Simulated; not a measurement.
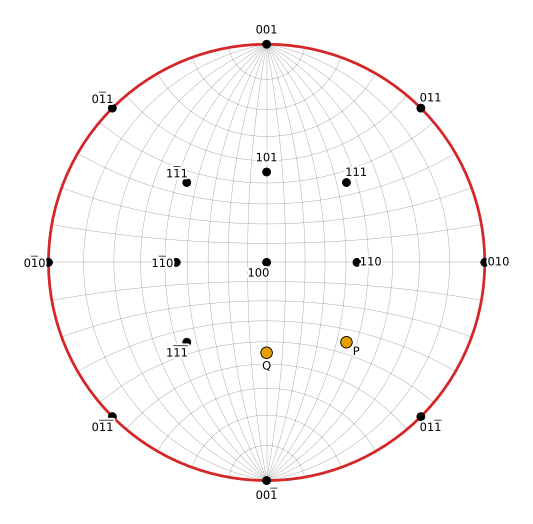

Crystal: Sb2Au, the geometry relaxed at a target pressure of 3 GPa with DFT PBE, scalar-relativistic, plane waves, PAW. Stereographic projection of plane normals (upper hemisphere) centred on (1 0 0). Geometry calculated from the standardised cell; symmetry tolerance 0.002 Å.

a = 6.795 Å, b = 6.795 Å, c = 6.795 Å, α = 90.00°, β = 90.00°, γ = 90.00°.

> Index the poles marked P, Q.

P is (1 1 −1), 54.7° from the centre; Q is (1 0 −1), 45.0° from the centre.

> Which zone does the coloured great circle trace?

The zone [1 0 0]: its poles satisfy h = 0.

> What is the angle between the normals of (1 0 1) and (1 1 0), and what are their d_hkl = 1/|g|?

60.0°; d = 4.805 Å and 4.805 Å.

Timing: the run behind this (3 atoms in its input) took 18 s (wall time) on one thread (processor not recorded). The program was a development build.
